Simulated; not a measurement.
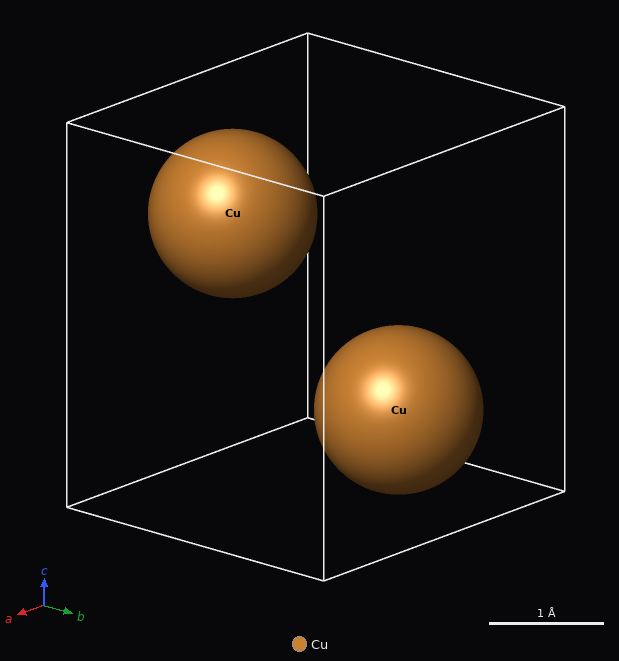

The image is a spheres-only drawing of a crystal, viewed from a general direction. The edges of the simulation cell are marked.

Input used:
```yaml
crystal:
  lattice:
    - [2.5340966698, 0.0, 0.0]
    - [-1.2670483349, 2.1945920917, 0.0]
    - [0.0, 0.0, 4.112571]
  atoms:
    - { symbol: Cu, position: [0.3333333333, 0.6666666667, 0.2256843104] }
    - { symbol: Cu, position: [0.6666666667, 0.3333333333, 0.75] }
basis:
  ecutwfc: 420
kpoints:
  mp_grid: { grid: [24, 24, 12] }
hamiltonian:
  xc: pbesol
scf:
  occupations: { method: gaussian, width: 0.15 }
output:
  forces: true
  stress: true
  eigenvalues: true
  write_density: true
  write_potential: true
  elf: true
  volumetric_format: npy
```
Run as:
```sh
dft run input.yaml --threads 1 --pin off --max-ram 2560MiB --backend cpu --events-out ev --progress --plain --runs-dir out
```

Calculation details: DFT PBEsol, scalar-relativistic, plane waves, PAW; plane-wave cutoff 420 eV, Brillouin-zone sampling on a 24×24×12 mesh, Gaussian smearing of 0.15 eV, no spin polarisation.

**How large a gap does the method give, if there is one?**

No gap: in this calculation bands cross the Fermi level.

**Would the cell expand or shrink if it could?**

The computed pressure is -0.5 GPa (stretched: it would shrink). The stress isn't hydrostatic: its largest component is 1.5 GPa in size.

The model was built from a structure listed in the Materials Project. The cell was then strained or its atoms displaced on purpose. A calculation with the program used it as input.

At this level of theory the run's own cell isn't at rest (forces up to 0.8 eV/Å), so its distances can differ from those at equilibrium, the more so the softer the solid.

Timing: the PBEsol single point behind this (2 atoms in its input) took 47 s on one thread of Intel Xeon at 2.5 GHz (Skylake/Cascade Lake), with a peak memory of 0.55 GiB. The host was shared with other jobs. The program was a development build.
